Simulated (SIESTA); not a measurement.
# ZrO2: 7 runs along one coordinate

System: ZrO2 (P4₂/mnm, 6 atoms in the cell).
Method: Kohn-Sham DFT of a periodic cell, LDA, PseudoDojo 0.4 standard, converted to PSML, no spin polarisation (SIESTA 5.4.2).

The 7 runs differ only in the geometry, by an even scaling of the cell at fixed fractional positions. The structure derives from a Materials Project entry.

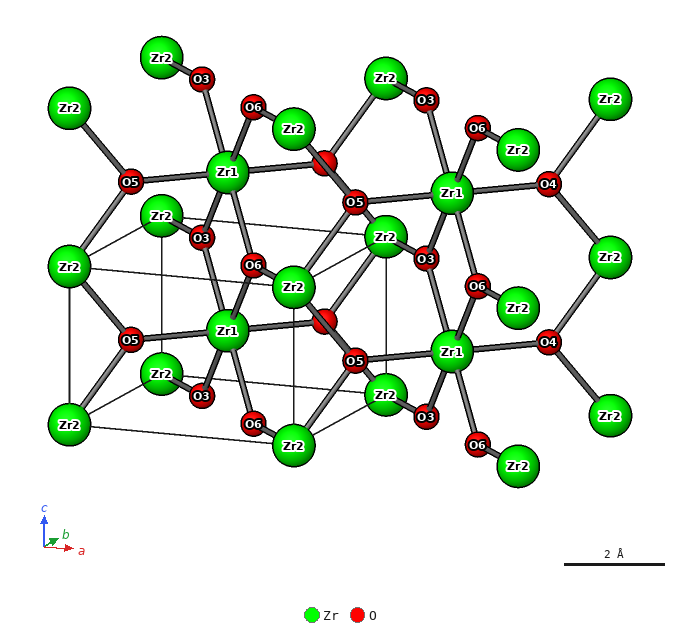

Figure 1. The structure of run 4 (ball-and-stick view of the cell of the calculation, repeated 2 × 1 × 2, seen slightly off an axis; atoms are numbered from 1 in the order of the input). An atom can appear more than once, as a periodic image.

## Input of run 4
```
SystemName                      ZrO2
SystemLabel                     ZrO2
NumberOfSpecies                 2
NumberOfAtoms                   6
%block ChemicalSpeciesLabel
  1  40 Zr
  2   8 O
%endblock ChemicalSpeciesLabel

LatticeConstant                 1.0 Ang
%block LatticeVectors
     4.8677074977     0.0000000000     0.0000000000
     0.0000000000     4.8677074977     0.0000000000
     0.0000000000     0.0000000000     3.2587998175
%endblock LatticeVectors
AtomicCoordinatesFormat         Fractional
%block AtomicCoordinatesAndAtomicSpecies
     0.5000000000     0.5000000000     0.5000000000  1  Zr
     0.0000000000     0.0000000000     0.0000000000  1  Zr
     0.3055973300     0.6944026700     0.0000000000  2  O
     0.8055973300     0.8055973300     0.5000000000  2  O
     0.1944026700     0.1944026700     0.5000000000  2  O
     0.6944026700     0.3055973300     0.0000000000  2  O
%endblock AtomicCoordinatesAndAtomicSpecies

%block kgrid.MonkhorstPack
    4   0   0  0.0
    0   4   0  0.0
    0   0   6  0.0
%endblock kgrid.MonkhorstPack
XC.Functional                   LDA
XC.Authors                      PW92
PAO.BasisSize                   DZP
PAO.EnergyShift                 0.003 Ry
Mesh.Cutoff                     800 Ry
OccupationFunction              FD
ElectronicTemperature           0.05 eV
MaxSCFIterations                120
SCF.MustConverge                false
SCF.Mixer.Method                Pulay
SCF.Mixer.Weight                0.25
SCF.Mixer.History               8
SCF.DM.Tolerance                5.0e-05
SCF.H.Tolerance                 1.0e-03 eV
WriteForces                     true
Charge.Mulliken                 end
%block PAO.Basis
  Zr 5
  n=4 0 2
    3.504 0.000
  n=5 0 2
    8.951 0.000
  n=4 1 2
    4.065 0.000
  n=5 1 1
    8.951
  n=4 2 2
    7.326 0.000
%endblock PAO.Basis
```

Command:
```bash
siesta ZrO2.fdf > ZrO2.out 2>&1
```

Lattice vectors (Å) and fractional positions of run 4:
```
   4.867707    0.000000    0.000000
   0.000000    4.867707    0.000000
   0.000000    0.000000    3.258800
Zr  0.500000  0.500000  0.500000
Zr  0.000000  0.000000  0.000000
O   0.305597  0.694403  0.000000
O   0.805597  0.805597  0.500000
O   0.194403  0.194403  0.500000
O   0.694403  0.305597  0.000000
```

Run 5 differs from it as follows:
```diff
-     4.8677074977     0.0000000000     0.0000000000
-     0.0000000000     4.8677074977     0.0000000000
-     0.0000000000     0.0000000000     3.2587998175
+     4.8999449107     0.0000000000     0.0000000000
+     0.0000000000     4.8999449107     0.0000000000
+     0.0000000000     0.0000000000     3.2803819022
```

## Results, with one run withheld

```tsv
run	volume per atom (Å³)	free energy per atom, from the lowest run given (meV)	pressure (GPa)	gap on the mesh (eV)
1	12.097	25.76	13.23	3.47
2	12.355	9.03	7.71	3.41
3	12.612	0.71	2.74	3.35
4	12.869	0.00	−1.75	3.29
5	13.127	?	?	?
6	13.384	18.48	−9.46	3.17
7	13.641	36.35	−12.72	3.11
```

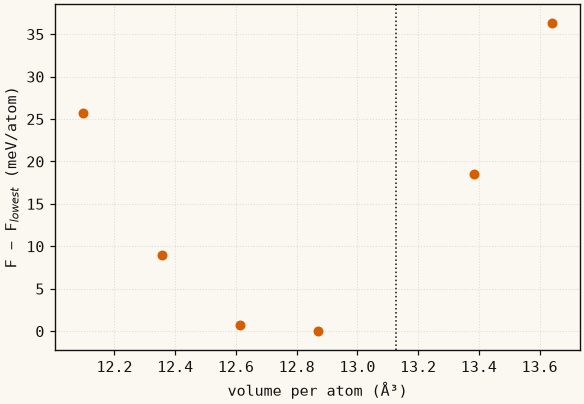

Figure 2. Free energy per atom of the runs given; the dotted line marks run 5.

Fit the runs given and predict run 5.

A cubic polynomial in V^(−2/3) (the Birch–Murnaghan form), fitted to the 6 runs given, misses them by at most 0.02 meV per atom. With x = V^(−2/3) − 0.18268 Å⁻², it reads F = −0.47142 − 474.66 x + 5.89e+05 x² + 1.1028e+05 x³ (meV per atom). At run 5 it gives 6.16 meV per atom, and the run itself gives 6.15. The slope of the fit gives a pressure −dF/dV of −5.82 GPa there, and the run prints −5.82 GPa. The fit has its minimum at 12.765 Å³ per atom, where V d²F/dV² gives 220 GPa. Cell shape and fractional positions are held, so this is the stiffness under even scaling; the relaxed bulk modulus wasn't computed. The gap on the mesh goes, without turning, from 3.47 eV in run 1 to 3.11 eV in run 7; run 5 has 3.23 eV. These are gaps of this functional on this mesh, which can miss the band edges; they aren't the measured gap.

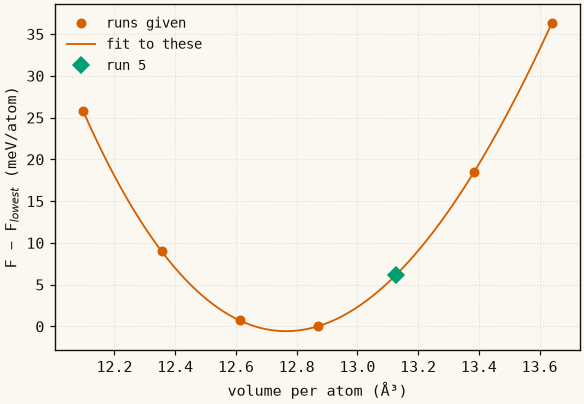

Figure 3. The fit and the withheld run.

## Some lines of the output (run 5)
```
[...]
outcell: Cell volume (Ang**3)        :     78.7602
stepf: Fermi-Dirac step function
siesta: Etot    =     -4550.093468
siesta: FreeEng =     -4550.093468
        iscf     Eharris(eV)        E_KS(eV)     FreeEng(eV)     dDmax    Ef(eV) dHmax(eV)
siesta: E_KS(eV) =            -4564.9735
siesta: E_KS - E_eggbox =     -4564.9735
siesta: Etot    =     -4564.973498
siesta: FreeEng =     -4564.973498
siesta:         Fermi =      -6.987229
siesta: Cell volume =         78.760198 Ang**3
    Orbital volume contribution        =           4.722102 eV
```

Notes: Points of doubt noted for this run: mulliken charges of long orbitals. With a small basis of atomic orbitals these values can differ much from converged plane-wave results.

Cost: 6 of the runs behind this (LDA single point; inputs of 6 atoms) took 1.9 to 2.2 min of wall time each (median 2 min), on one thread of Arm Neoverse V1. The hosts were shared, so the times are rough.
